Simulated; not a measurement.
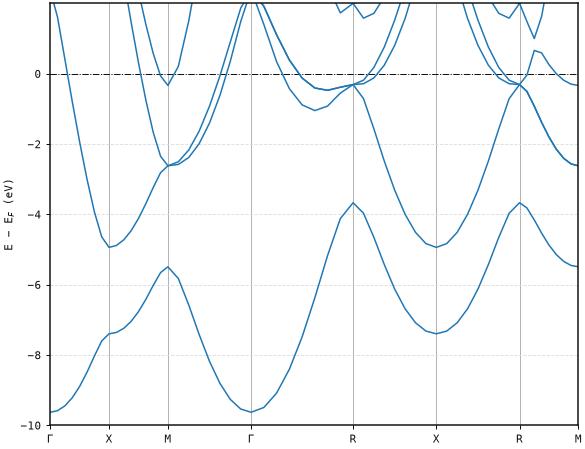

Band structure. Energies are counted from the Fermi level. The path runs straight from each named point to the next.

### Which system does the plot belong to?
A. TiSe, space group F-43m (No. 216), 2 atoms in the cell; r2SCAN
B. Li, space group Fm-3m (No. 225), 1 atom in the cell; PBEsol
C. MgTl, space group Pm-3m (No. 221), 2 atoms in the cell; PBE

C. A metal: 3 bands cross the Fermi level along this path. A simple cubic lattice: the path Γ–X–M–Γ–R–X–R–M runs through the special points of its Brillouin zone.

DFT, PBE, PAW with the program's default frozen-core files, scalar-relativistic, no spin polarisation, 9×9×9 k mesh, 420 eV cutoff, Fermi-Dirac smearing of 0.05 eV.

Spin-orbit coupling is left out, which matters for Tl.

Time and hardware: 3 timed runs behind this took 1.9 to 55 s of wall time each, on one thread (processor not recorded). The program was a development build.
